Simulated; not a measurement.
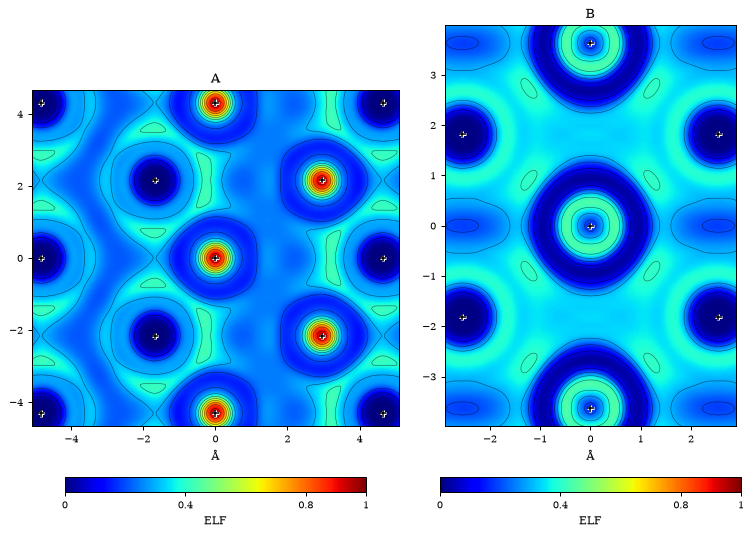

The electron localisation function of 2 systems, each on a plane through atoms (crosses mark nuclei in the plane).

Theory: DFT r2SCAN, scalar-relativistic, plane waves, PAW.

System 1: Cu$_{3}$Sn, the (100) plane of the conventional cell. Space group C2/c; a structure from a database of computed crystals, not necessarily the ambient phase; changed on purpose from its base cell (strain -0.0100 x Voigt [0, 0, 0, 0, 1, 0], atoms carried along); computed without spin polarisation.

```
CELL_PARAMETERS angstrom
5.48207 0.00000 -0.02741
0.00000 9.49523 0.00000
-0.02157 0.00000 4.31358
ATOMIC_POSITIONS crystal
Cu 0.73381 0.42206 0.25000
Cu 0.23381 0.92206 0.25000
Cu 0.23381 0.07794 0.75000
Cu 0.73381 0.57794 0.75000
Cu 0.50000 0.34413 0.75000
Cu 0.00000 0.84413 0.75000
Cu 0.00000 0.15587 0.25000
Cu 0.50000 0.65587 0.25000
Cu 0.26619 0.42206 0.25000
Cu 0.76619 0.92206 0.25000
Cu 0.76619 0.07794 0.75000
Cu 0.26619 0.57794 0.75000
Sn 0.00000 0.33333 0.75000
Sn 0.50000 0.83333 0.75000
Sn 0.50000 0.16667 0.25000
Sn 0.00000 0.66667 0.25000
```

System 2: MgTl, the (010) plane of the conventional cell. Space group Cmmm; changed on purpose from its base cell (strain +0.0187 x Voigt [0, 0, 0, 1, 0, 0], atoms carried along); computed without spin polarisation.

```
CELL_PARAMETERS angstrom
0.00000 3.60101 -3.60101
0.00000 3.66899 3.66899
3.63500 0.00000 0.00000
ATOMIC_POSITIONS crystal
Mg 0.00000 0.00000 0.00000
Mg 0.50000 0.50000 0.00000
Tl 0.50000 0.00000 0.50000
Tl 0.00000 0.50000 0.50000
```

Q: Match each panel to its system.

A: Panel A is system 1, Cu$_{3}$Sn: the plane holds Cu and Sn. Cu–Sn (2.74 Å): the ELF is about 0.35 at the midpoint. Panel B is system 2, MgTl: the plane holds Mg and Tl. Mg–Tl (3.13 Å): the ELF is about 0.40 at the midpoint.

Cost: of two timed runs behind this (r2SCAN single point; inputs of 2 to 8 atoms), the shorter took 25 s of wall time and the longer 4.3 min, on 1 to 2 threads of virtual AMD Turin (Zen 5). Launch command of the longer: `dft run input.yaml --threads 2 --pin off --max-ram 5120MiB --backend cpu --events-out ev --progress --plain --runs-dir out`. The hosts were shared, and the program was a development build.
